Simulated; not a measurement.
## Single-point calculation, with input and output: Hf16HO32 (part 2 of 2)

The same run, continued: Hf16HO32 (defect cell, 49 atoms in the cell); DFT PBE, scalar-relativistic, plane waves, PAW, spin-polarised; cutoff 420 eV, 2×2×1 k-mesh, Gaussian smearing of 0.05 eV, collinear spins. The structure derives from a Materials Project entry.

Output, continued
```
  k-point 0 ↑: bands = ["-47.6309", "-47.6242", "-47.6208", "-47.6041", "-47.5934", "-47.5854", "-47.5826", "-47.5740", "-47.5724", "-47.5717", ... 157 levels left out ..., "2.6201", "2.6215", "2.6238", "2.6256", "2.6268", "2.6328", "2.6336", "2.6344", "2.6362", "2.6401", "2.6419", "2.6446", "2.6458", "2.6465", "2.6490", "2.6506", "2.6567", "2.6584", "2.6596", "2.6640", "2.6650", "2.6656", "2.6727", "2.6751", "2.6764", "2.6782", "2.6789", "2.6833", "2.6906",
      "2.6922", "2.6930", "2.6946", "2.6999", "2.7020", "2.7032", "2.7044", "2.7085", "2.7349", "2.7394", "2.7505", "2.7568", "7.1820", "7.3674", "7.4298", "7.4648", "7.6947", "7.9617", "7.9910", "8.0223", "8.1625", "8.3104", "8.3490", "8.3918", "8.3940", "8.4052", "8.4402", "8.6108", "8.6398", "8.6767", "8.8603", "8.8770", "8.9081", "8.9113", "8.9475", "9.0494", "9.0550", "9.0778", "9.0871", "9.1016",
      "9.1148", "9.1515", "9.1779", "9.1856", "9.2078", "9.5081", "9.6286", "9.6957", "9.7970", "9.8369", "9.8423", "9.8575", "9.8808", "9.9007", "9.9141", "10.2054", "10.3248", "10.3348", "10.3462", "10.3747", "10.3824", "10.6641", "10.7476", "10.8037", "10.8133", "10.8318", "10.8456", "10.8636", "10.8727", "10.9005", "10.9107", "10.9339", "10.9527", "10.9749", "10.9972", "11.0136", "11.0212", "11.0937", "11.1049", "11.1244",
      "11.1557", "11.1812", "11.2564", "11.2769", "11.3027", "11.3257", "11.6049", "11.6256", "11.6286", "11.6461", "11.6527", "11.6670", "11.7512", "11.7775", "11.7997", "11.8000", "11.8128", "11.8354", "11.8420", "11.8570", "11.9528", "11.9790", "12.0576", "12.1521", "12.2103", "12.3015", "12.3127", "12.6828", "14.0856", "16.7191", "16.9022", "16.9072", "16.9260", "16.9660", "16.9971", "17.0239", "17.2761", "17.4998", "17.5678", "17.9328",
      "17.9424", "17.9818", "18.0108", "18.0140", "18.0280", "18.1205", "18.2303", "18.2989", "18.3357", "18.3441", "18.3644", "18.3871", "18.3972", "18.4080", "18.4305", "18.4458", "18.5094", "18.5822", "18.8535", "18.9435", "19.0715", "19.1088", "19.1263", "19.1323", "19.1676", "19.1769", "19.2232", "19.2506", "19.3838", "19.4086", "19.5247", "19.6748", "19.6844", "19.7047", "19.7207", "19.7648", "19.8630", "20.6965", "20.7403", "20.9496",
      "21.1915", "21.2853", "21.2925", "21.4450", "21.5285", "21.5599", "21.7687", "22.0829", "22.1129", "22.1179", "22.1418"]
  k-point 1 ↑: bands = ["-47.6302", "-47.6246", "-47.6209", "-47.6046", "-47.5928", "-47.5849", "-47.5826", "-47.5749", "-47.5736", "-47.5718", ... 157 levels left out ..., "2.6221", "2.6243", "2.6251", "2.6266", "2.6303", "2.6311", "2.6324", "2.6341", "2.6347", "2.6361", "2.6373", "2.6410", "2.6420", "2.6443", "2.6446", "2.6473", "2.6501", "2.6559", "2.6586", "2.6602", "2.6621", "2.6634", "2.6670", "2.6683", "2.6707", "2.6726", "2.6758", "2.6784", "2.6789",
      "2.6806", "2.6831", "2.6851", "2.6907", "2.6914", "2.6972", "2.6989", "2.7078", "2.7122", "2.7237", "2.7271", "2.7398", "7.5477", "7.7195", "7.7297", "7.7476", "7.7915", "8.2776", "8.3354", "8.3860", "8.4293", "8.4585", "8.4923", "8.5113", "8.5208", "8.5356", "8.6062", "8.6296", "8.6600", "8.7798", "8.8504", "8.8658", "8.9001", "8.9107", "8.9440", "8.9620", "9.0280", "9.0369", "9.0958", "9.1080",
      "9.1361", "9.1440", "9.1674", "9.1878", "9.2837", "9.3346", "9.3459", "9.3708", "9.3855", "9.3958", "9.6538", "9.7832", "10.0510", "10.0950", "10.1138", "10.1610", "10.2510", "10.2887", "10.3446", "10.3715", "10.4276", "10.4592", "10.5251", "10.5430", "10.5696", "10.6053", "10.6843", "10.7422", "10.7632", "10.8059", "10.8629", "10.8801", "10.8969", "10.9058", "10.9184", "10.9335", "11.0108", "11.0273", "11.0811", "11.1048",
      "11.1618", "11.1725", "11.1931", "11.1981", "11.3848", "11.4264", "11.4756", "11.4901", "11.5029", "11.5502", "11.5774", "11.6038", "11.7411", "11.7601", "11.7731", "11.7775", "11.7917", "11.8147", "11.8609", "11.8785", "11.9125", "11.9383", "11.9760", "12.0229", "12.0572", "12.0732", "12.3337", "12.3565", "14.2109", "17.2188", "17.2668", "17.3096", "17.3181", "17.3450", "17.3634", "17.4295", "17.5089", "17.6583", "17.6785", "17.7423",
      "17.8022", "17.9272", "17.9432", "17.9777", "18.0019", "18.0781", "18.1923", "18.2054", "18.3001", "18.5446", "18.6200", "18.6349", "18.6651", "18.6677", "18.7034", "18.7408", "18.7489", "18.8039", "18.8194", "18.8587", "18.8753", "18.9036", "18.9510", "19.0035", "19.0563", "19.1070", "19.1381", "19.2067", "19.2858", "19.4366", "19.5156", "19.5839", "19.5897", "19.6076", "19.6268", "20.0439", "20.0616", "20.1054", "20.3461", "20.5964",
      "20.9300", "21.3210", "21.4110", "21.4482", "21.6616", "22.0303", "22.0490", "22.0780", "22.1597", "22.2396", "22.3789"]
  k-point 2 ↑: bands = ["-47.6307", "-47.6240", "-47.6209", "-47.6045", "-47.5929", "-47.5850", "-47.5824", "-47.5747", "-47.5740", "-47.5718", ... 157 levels left out ..., "2.6221", "2.6235", "2.6246", "2.6258", "2.6272", "2.6274", "2.6324", "2.6333", "2.6345", "2.6352", "2.6370", "2.6389", "2.6411", "2.6444", "2.6456", "2.6479", "2.6486", "2.6503", "2.6557", "2.6565", "2.6582", "2.6600", "2.6645", "2.6651", "2.6662", "2.6726", "2.6732", "2.6787", "2.6810",
      "2.6832", "2.6850", "2.6888", "2.6924", "2.6981", "2.7015", "2.7073", "2.7092", "2.7121", "2.7198", "2.7268", "2.7322", "7.5912", "7.6906", "7.7056", "7.7518", "7.8368", "8.2790", "8.3064", "8.3859", "8.4228", "8.4592", "8.4883", "8.5112", "8.5277", "8.5362", "8.5692", "8.6417", "8.6959", "8.7619", "8.8112", "8.8603", "8.8849", "8.8958", "8.9361", "8.9695", "9.0111", "9.0517", "9.0823", "9.1071",
      "9.1290", "9.1337", "9.1769", "9.2108", "9.2806", "9.3339", "9.3589", "9.3796", "9.3953", "9.4085", "9.7102", "9.7600", "10.0581", "10.0943", "10.1116", "10.1419", "10.2038", "10.2728", "10.3263", "10.3885", "10.4310", "10.4703", "10.5569", "10.5609", "10.5877", "10.6195", "10.7065", "10.7403", "10.7726", "10.8138", "10.8609", "10.8826", "10.9032", "10.9266", "10.9354", "10.9442", "11.0349", "11.0589", "11.1124", "11.1183",
      "11.1343", "11.1631", "11.1845", "11.1992", "11.4195", "11.4237", "11.4344", "11.4474", "11.5023", "11.5268", "11.5588", "11.6039", "11.7057", "11.7364", "11.7593", "11.7735", "11.7914", "11.8070", "11.8329", "11.9086", "11.9218", "11.9300", "11.9896", "12.0166", "12.0468", "12.0760", "12.3465", "12.3539", "14.1906", "17.1946", "17.2637", "17.2902", "17.3195", "17.3331", "17.3779", "17.4062", "17.4988", "17.6983", "17.7075", "17.7799",
      "17.8647", "17.9404", "17.9637", "17.9751", "18.0283", "18.0807", "18.1510", "18.2077", "18.2203", "18.5848", "18.6167", "18.6457", "18.6592", "18.6688", "18.7037", "18.7443", "18.7592", "18.7924", "18.8045", "18.8502", "18.8751", "18.9330", "18.9716", "19.0408", "19.0846", "19.1067", "19.1597", "19.1656", "19.2129", "19.4353", "19.4972", "19.5592", "19.5933", "19.6193", "19.6494", "20.0327", "20.0720", "20.1192", "20.2868", "20.6043",
      "20.8983", "21.3406", "21.4148", "21.4481", "21.6923", "22.0331", "22.0387", "22.0991", "22.1942", "22.2592", "22.4075"]
  k-point 3 ↓: bands = ["-47.6302", "-47.6245", "-47.6206", "-47.6041", "-47.5932", "-47.5837", "-47.5825", "-47.5736", "-47.5716", "-47.5705", ... 157 levels left out ..., "2.6208", "2.6217", "2.6228", "2.6248", "2.6259", "2.6263", "2.6284", "2.6312", "2.6332", "2.6375", "2.6383", "2.6389", "2.6403", "2.6416", "2.6435", "2.6452", "2.6456", "2.6486", "2.6499", "2.6522", "2.6530", "2.6558", "2.6590", "2.6604", "2.6633", "2.6649", "2.6666", "2.6722", "2.6772",
      "2.6801", "2.6828", "2.6852", "2.6895", "2.6929", "2.6965", "2.7044", "2.7071", "2.7094", "2.7146", "2.7159", "2.7202", "8.2553", "8.3177", "8.3489", "8.4017", "8.4062", "8.4343", "8.4622", "8.4838", "8.4912", "8.5285", "8.5690", "8.6100", "8.6283", "8.6323", "8.6461", "8.6965", "8.7055", "8.7084", "8.8177", "8.8774", "8.8853", "8.9130", "8.9263", "8.9571", "9.1654", "9.1861", "9.2260", "9.2637",
      "9.2761", "9.3089", "9.4133", "9.4718", "9.4955", "9.5725", "9.5880", "9.6358", "9.6546", "9.6597", "9.6926", "9.8102", "9.8206", "9.8258", "9.8367", "9.8481", "9.8715", "9.8827", "9.8916", "9.9146", "9.9203", "9.9270", "9.9734", "9.9966", "10.0252", "10.0705", "10.5221", "10.5983", "10.6675", "10.6933", "10.7115", "10.7469", "10.7907", "10.8070", "10.8419", "10.8538", "11.0896", "11.1031", "11.1608", "11.1845",
      "11.2533", "11.2735", "11.2822", "11.2976", "11.3101", "11.3261", "11.3405", "11.3791", "11.6176", "11.6264", "11.6322", "11.6486", "11.6812", "11.7014", "11.7603", "11.7638", "11.8089", "11.8157", "11.8247", "11.8321", "12.0331", "12.0511", "12.0911", "12.0946", "12.1859", "12.2184", "12.2469", "12.2484", "15.8049", "17.3459", "17.3672", "17.3916", "17.5075", "17.5273", "17.5911", "17.8519", "17.9264", "17.9627", "17.9788", "17.9975",
      "18.0163", "18.0403", "18.0971", "18.2474", "18.3056", "18.3411", "18.3486", "18.3709", "18.3720", "18.3959", "18.4726", "18.4847", "18.5891", "18.6462", "18.7387", "18.8189", "18.8520", "18.8681", "18.9112", "18.9273", "18.9702", "18.9933", "19.0236", "19.0691", "19.1011", "19.1715", "19.1964", "19.2183", "19.2299", "19.2448", "19.2579", "19.2720", "19.2856", "19.2939", "19.5734", "19.7690", "19.9414", "20.7443", "20.8646", "21.2760",
      "21.3275", "21.3458", "21.4169", "21.4748", "21.5379", "21.5672", "21.9663", "22.0617", "22.2693", "22.3133", "22.4434"]
--- Löwdin populations: 49 sites ---
  site symbol       q [e]    m [muB]
     0     Hf     24.5468     0.0007
     1     Hf     24.5495     0.0002
     2     Hf     24.5480     0.0005
     3     Hf     24.5478    -0.0037
     4     Hf     24.5456    -0.0029
     5     Hf     24.5516     0.0008
     6     Hf     24.5525     0.0048
     7     Hf     24.5492     0.0046
     8     Hf     24.5541     0.0013
     9     Hf     24.5576     0.0086
    10     Hf     24.5477     0.0003
    11     Hf     24.6393     0.1114
    12     Hf     24.5577     0.0088
    13     Hf     24.5639     0.0009
    14     Hf     24.5433     0.0003
    15     Hf     24.5512     0.0010
    16      O      6.6781     0.0000
    17      O      6.6806     0.0002
    18      O      6.6799     0.0000
    19      O      6.6544     0.0931
    20      O      6.6815    -0.0001
    21      O      6.6659     0.0004
    22      O      6.6805     0.0003
    23      O      6.6668     0.0009
    24      O      6.6804     0.0003
    25      O      6.6803     0.0002
    26      O      6.6772     0.0003
    27      O      6.6663     0.0436
    28      O      6.6661     0.0452
    29      O      6.6751     0.0002
    30      O      6.6724     0.0035
    31      O      6.6744     0.0031
    32      O      6.6780     0.0011
    33      O      6.6754     0.0028
    34      O      6.6784     0.0004
    35      O      6.6740     0.0055
    36      O      6.6768     0.0038
    37      O      6.6843     0.0032
    38      O      6.6841     0.0035
    39      O      6.6781     0.0003
    40      O      6.6760     0.0007
    41      O      6.6747     0.0013
    42      O      6.6767    -0.0000
    43      O      6.6719     0.0036
    44      O      6.6765     0.0005
    45      O      6.6697     0.1118
    46      O      6.6745     0.0003
    47      O      6.6759     0.0001
    48      H      0.9775     0.5243
  spilling = 0.002482 (of n_electrons = 609.000000)
--- Bader charges: 49 sites ---
  site symbol  charge [e]  shift [e]    m [muB]
     0     Hf      2.6595     0.0063     0.0004
     1     Hf      2.6593     0.0064     0.0002
     2     Hf      2.6594     0.0063     0.0003
     3     Hf      2.6615     0.0064    -0.0004
     4     Hf      2.6613     0.0063    -0.0001
     5     Hf      2.6589     0.0064     0.0006
     6     Hf      2.6574     0.0064     0.0046
     7     Hf      2.6576     0.0064     0.0043
     8     Hf      2.6579     0.0065     0.0009
     9     Hf      2.6572     0.0065     0.0062
    10     Hf      2.6596     0.0063     0.0003
    11     Hf      2.5966     0.0057     0.0797
    12     Hf      2.6547     0.0064     0.0065
    13     Hf      2.6547     0.0064     0.0008
    14     Hf      2.6617     0.0063     0.0003
    15     Hf      2.6595     0.0065     0.0007
    16      O     -1.3302     0.0032     0.0001
    17      O     -1.3320     0.0031     0.0010
    18      O     -1.3309     0.0031     0.0001
    19      O     -1.2936     0.0030     0.1098
    20      O     -1.3314     0.0031     0.0000
    21      O     -1.3234     0.0033     0.0012
    22      O     -1.3318     0.0032    -0.0001
    23      O     -1.3226     0.0034     0.0014
    24      O     -1.3297     0.0031     0.0005
    25      O     -1.3310     0.0032     0.0005
    26      O     -1.3290     0.0032     0.0004
    27      O     -1.3144     0.0032     0.0560
    28      O     -1.3126     0.0031     0.0579
    29      O     -1.3276     0.0033     0.0008
    30      O     -1.3261     0.0033     0.0052
    31      O     -1.3275     0.0032     0.0043
    32      O     -1.3296     0.0032     0.0012
    33      O     -1.3294     0.0032     0.0041
    34      O     -1.3305     0.0032     0.0004
    35      O     -1.3266     0.0032     0.0067
    36      O     -1.3269     0.0032     0.0038
    37      O     -1.3318     0.0030     0.0062
    38      O     -1.3311     0.0030     0.0068
    39      O     -1.3297     0.0032     0.0005
    40      O     -1.3293     0.0033     0.0010
    41      O     -1.3277     0.0033     0.0025
    42      O     -1.3275     0.0032    -0.0001
    43      O     -1.3256     0.0032     0.0034
    44      O     -1.3279     0.0032     0.0014
    45      O     -1.2994     0.0027     0.1236
    46      O     -1.3254     0.0032     0.0004
    47      O     -1.3307     0.0033     0.0001
    48      H     -0.0540     0.0001     0.4936
  estimated error of the sums over rays = 6.0e-4 e
```

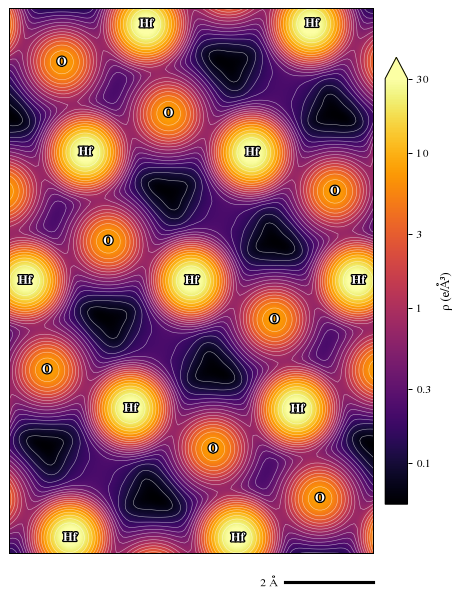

*Valence electron density on the (011) plane of the calculation cell.*

The section cuts through Hf and O sites. Hf–O (2.07 Å): ρ at the midpoint is about 0.79 e/Å³. Hf–Hf (3.20 Å): the density is about 0.22 e/Å³ at the midpoint. Hf–O (2.07 Å): ρ is about 0.79 e/Å³ halfway. Hf–Hf (3.22 Å): ρ is about 0.22 e/Å³ halfway. Away from the nuclei the density in this plane falls to 0.05 e/Å³ at its lowest. The fields are those of the smooth PAW valence density.

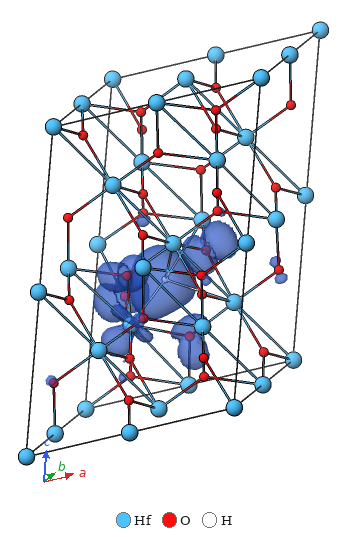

*Isosurfaces of the spin density (up minus down) at +0.008 (blue) and −0.008 e/Å³ (red), seen slightly off an axis. Sticks mark near contacts. The outline is the calculation cell.*

The largest spin moments sit on H: +0.4 μB in one cell of 49 atoms: a single local moment. The cell of the calculation (49 atoms) carries 1.0 μB net. Only one sign reaches the isovalue.

Results in brief

```json
{"quantity": "outcome", "value": "converged"}
{"quantity": "electrons treated", "value": "609"}
{"quantity": "free energy", "value": "−269797.8940 eV"}
{"quantity": "Fermi energy", "value": "14.882 eV"}
{"quantity": "gap on the k-point mesh", "value": "1.28 eV"}
{"quantity": "net moment of the cell", "value": "1.00 μB"}
{"quantity": "integrated absolute moment", "value": "1.06 μB"}
{"quantity": "largest force (length of the vector)", "value": "0.018 eV/Å"}
{"quantity": "hardware", "value": "4 threads of Arm Neoverse N1, 98 GiB of memory available, shared host"}
{"quantity": "wall time", "value": "5.6 min (CPU time 22 min)"}
{"quantity": "peak memory", "value": "4.1 GiB"}
```

Remarks

Spin–orbit coupling is left out, which matters for Hf.
